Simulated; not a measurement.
```
Fe Cl O
1.0
     3.01064    0.00000    0.00000
     0.00000    3.57911    0.00000
     0.00000    0.00000    5.90151
Fe Cl O
2 2 2
Direct
  0.50000 0.00000 0.87244
  0.00000 0.50000 0.12756
  0.00000 0.00000 0.62795
  0.50000 0.50000 0.37205
  0.00000 0.00000 0.08287
  0.50000 0.50000 0.91713
```

Space group Pmmn; computed pressure about 30 GPa in this cell; spin-polarised.

These are results of Kohn-Sham DFT of a periodic cell, PBEsol, built-in PAW, not measurements.

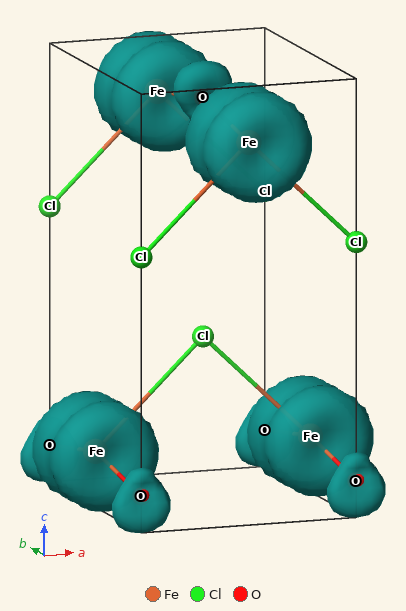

FeClO. Isosurfaces of the spin density at +0.08 (teal) and −0.08 e/Å³ (pink), seen slightly off an axis. Sticks mark near contacts.

> Where is the spin, and how is it ordered?

The spin density sits on Fe: +0.8 μB (×2) in one cell of 6 atoms, with smaller moments on other sites: O (up to +0.05 μB): parallel moments (a ferromagnetic arrangement) in this solution. The cell of the calculation (6 atoms) carries 2.0 μB of net spin moment. Only one sign reaches the isovalue.

Run time: the PBEsol cell relaxation behind this (6 atoms in its input) needed 4.3 min of wall time on 2 threads of Arm Neoverse V1, with a peak memory of 0.59 GiB. The host was shared, and the program was a development build.
